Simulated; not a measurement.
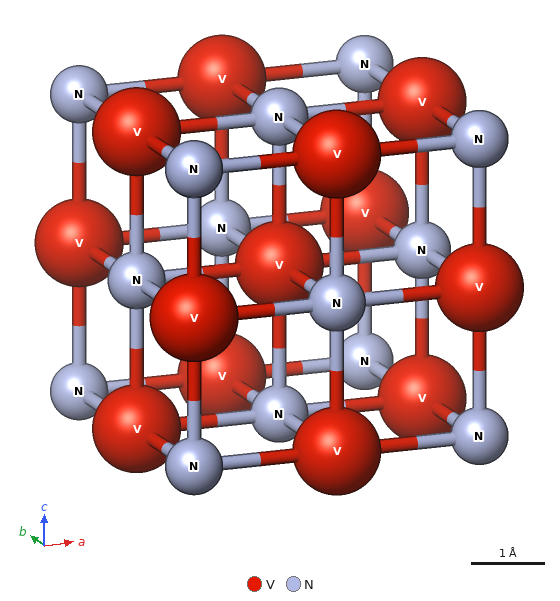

The starting point is a symmetric starting cell of VN (made from another compound by putting V in place of Nb). Style: ball-and-stick. Shown: the conventional cell (4 times the calculation's cell), slightly off an axis. Lengths and directions refer to the drawn axes.

Method: DFT PBE, scalar-relativistic, plane waves, PAW. Set-up: plane-wave cutoff 420 eV; k-point mesh 16 × 16 × 16; occupations gaussian; smearing width 0.1 eV; collinear spin.

Change: All lengths are scaled by +0.8 % (volume +2.5 %), the atoms keeping their fractional coordinates. No relaxation follows. The starting cell wasn't computed here and needn't be at equilibrium, so the pressure needn't be due to the change alone.

> What is the effect?

The pressure is −31.0 GPa (not all of it need come from the change, since the unchanged cell can be under pressure at this level too). All forces vanish by symmetry. Among the bonded contacts that change: N–V 2.133 → 2.150 Å. The space group stays Fm-3m (No. 225).

Run time: the PBE single point behind this (2 atoms in its input) took 80 s on one thread (processor not recorded). Launch command: `dft run input.yaml --threads 1 --pin off --max-ram 1331MiB --backend cpu --events-out ev --progress --plain --runs-dir out`. The program was a development build.
